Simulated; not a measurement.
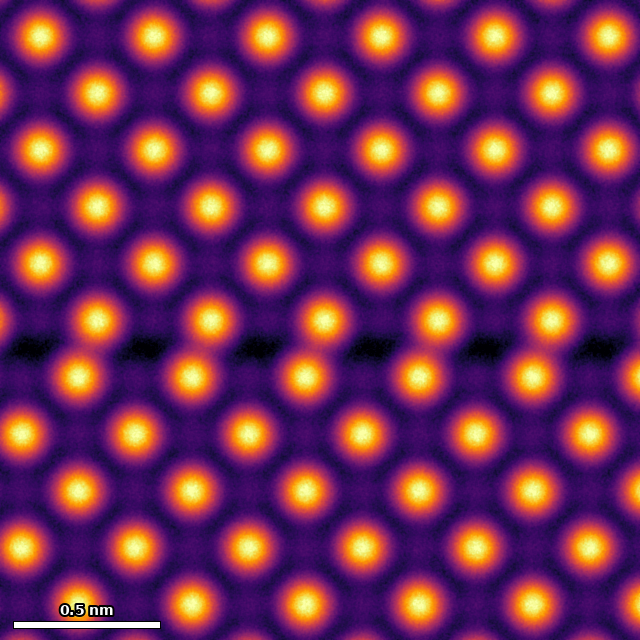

Z-contrast image of CaClF (P4/nmm, No. 129) along [001]. Simulation: incoherent imaging, intensity Z^1.8 per atom, probe width 1.30 Å, thin sample. The display is stretched by a gamma of 0.65; percentages refer to the linear signal. Shot noise was added.

One planar defect was built into the perfect crystal by geometry alone, without relaxation. Host structure: coordinates from a relaxation with DFT, PAW plane waves, pbe.

### Where does the periodic pattern break, and how?

A planar fault (a stacking fault or antiphase boundary) runs horizontally about 12 Å below the top edge. The part above it is shifted along the boundary by 2/3 of the 3.91 Å repeat of the rows (2.6 Å to the right, the same as 1.3 Å to the left); both parts keep the same orientation.

The run behind this (6 atoms in its input) took 36 s of wall time on 2 threads of Arm Neoverse V1. The host was shared, so the time is rough. The program was a development build.
